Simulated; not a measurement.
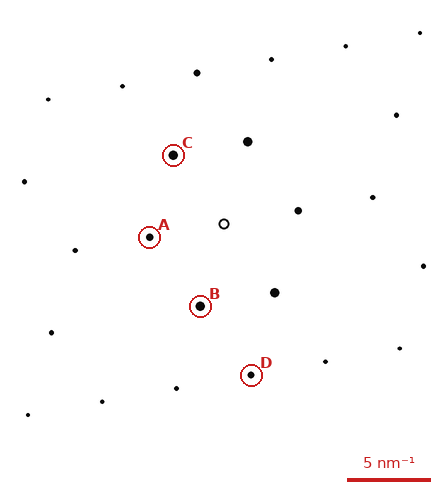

Computed electron diffraction pattern, 200 kV, single scattering only, B = 1 Å². The zone axis points towards the electron source and the pattern is seen from the source side.

Crystal: Co, space group P6_3/mmc (No. 194), a = 2.536 Å, c = 4.136 Å (hexagonal axes). Structure: the input geometry of an electronic-structure calculation (not necessarily at equilibrium).

Spot A is indexed 0 -1 0 and spot B 1 -1 -1.

> What are the indices of the remaining marked spots?

C = A − B = -1 0 1 (d = 1.940 Å). D = −A + 2B = 2 -1 -2 (d = 1.081 Å).

> Find the zone axis.

The cross product of A and B is parallel to [101]; every spot obeys hu + kv + lw = 0.

> What are the spacings of A and B and the angle between them?

d(A) = 2.196 Å, d(B) = 1.940 Å, and the angle is 63.8°.

Time and hardware: the run behind this (2 atoms in its input) took 24 s on 2 threads of Arm Neoverse V2, with a peak memory of 0.49 GiB. The host was shared, and the program was a development build.
